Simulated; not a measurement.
Structure data:

```cif
data_structure
_symmetry_space_group_name_H-M 'P 1'
_symmetry_Int_Tables_number 1
_cell_length_a 4.8312
_cell_length_b 4.8312
_cell_length_c 9.6955
_cell_angle_alpha 90.000
_cell_angle_beta 90.000
_cell_angle_gamma 120.000
_cell_volume 195.98
loop_
_atom_site_label
_atom_site_type_symbol
_atom_site_fract_x
_atom_site_fract_y
_atom_site_fract_z
_atom_site_occupancy
Bi1 Bi 0.33333 0.66667 0.16667 1
Te1 Te 0.00000 0.00000 0.00000 1
Bi2 Bi 0.00000 0.00000 0.50000 1
Te2 Te 0.66667 0.33333 0.33333 1
Bi3 Bi 0.66667 0.33333 0.83333 1
Te3 Te 0.33333 0.66667 0.66667 1
```

Interpret the file: composition, symmetry and coordination.

Answer. The material is BiTe. The structure has R-3m (No. 166) symmetry and a rhombohedral (trigonal R) lattice. The cell holds 6 atoms (3 Bi, 3 Te), Z = 3. The polyhedra are BiTe6 octahedra; they share corners and edges. Around each Bi lie six Te in a distorted octahedral arrangement at 3.22 Å. Each Te atom is coordinated by six Bi in a distorted octahedral arrangement at 3.22 Å. The bonds build a three-dimensional framework.

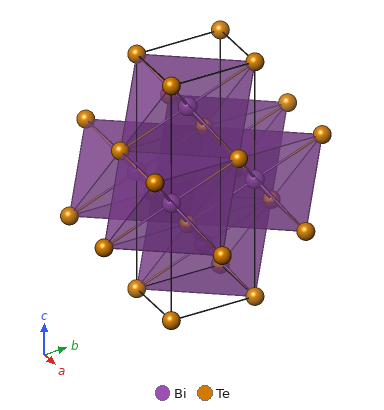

Polyhedral representation of a periodic structure, projected slightly off an axis. The lines enclose the conventional unit cell; boundary atoms appear with their images. Some neighbours outside the box are added. Colours: bismuth purple, tellurium orange.

Starting structure: a structure listed in the Materials Project. It was relaxed at fixed volume with the program, DFT PBE, scalar-relativistic, plane waves, PAW.

Time and hardware: a run of the PBE fixed-volume relaxation behind this (2 atoms in its input) took 28 s (wall time) on one thread of Intel Xeon 6975P-C (Granite Rapids), with a peak memory of 0.58 GiB. The command was `dft run input.yaml --threads 1 --pin off --max-ram 2560MiB --backend cpu --events-out ev --progress --plain --runs-dir out`. The host was shared with other jobs. The program was a development build.
